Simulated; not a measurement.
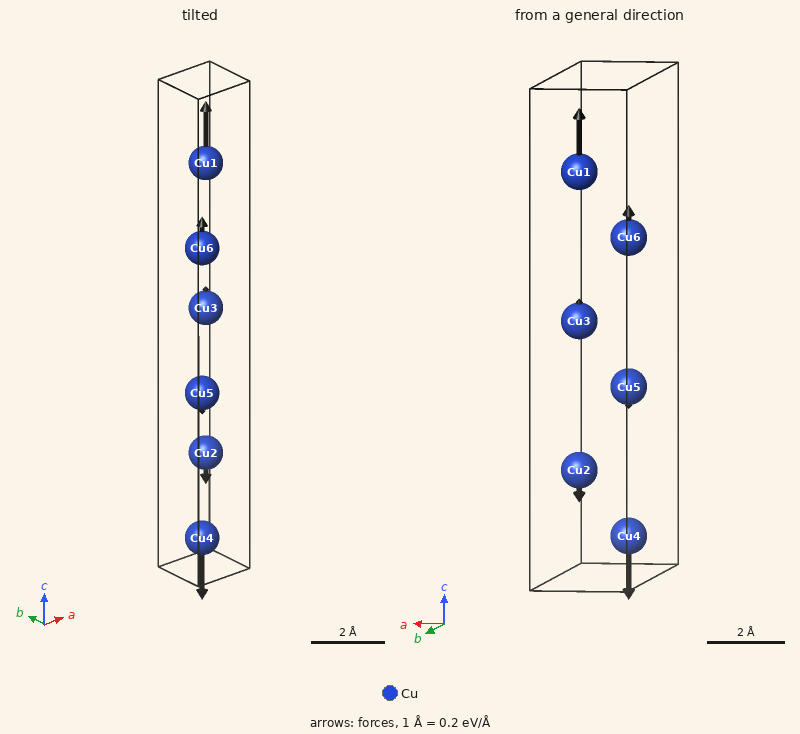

Spheres-only representation of a periodic structure, projected slightly off an axis and from a general direction. The lines enclose the simulation cell; boundary atoms appear with their images. The arrows are the computed forces on the atoms.

System: Cu. Level of theory and settings: DFT PBEsol, scalar-relativistic, plane waves, PAW, a kinetic-energy cutoff of 420 eV, a 27×27×5 k-point grid, Gaussian smearing of 0.15 eV, no spin polarisation.

### Could this be the end point of a relaxation?

No. The atoms still feel forces of up to about 0.26 eV/Å, far above a usual threshold of 0.01 to 0.03 eV/Å.

### Which atom feels the largest force?

Cu1 and Cu4, about 0.26 eV/Å.

The structure was taken from a structure listed in the Materials Project. The crystal was then opened or pressed together across a cut. It was the input of a calculation with the program.

Time and hardware: the PBEsol single point behind this (6 atoms in its input) took 49 s (wall time) on 2 threads of Intel Xeon Platinum 8259CL (Skylake/Cascade Lake), with a peak memory of 1.4 GiB. The host was shared, so the time is rough. The program was a development build.
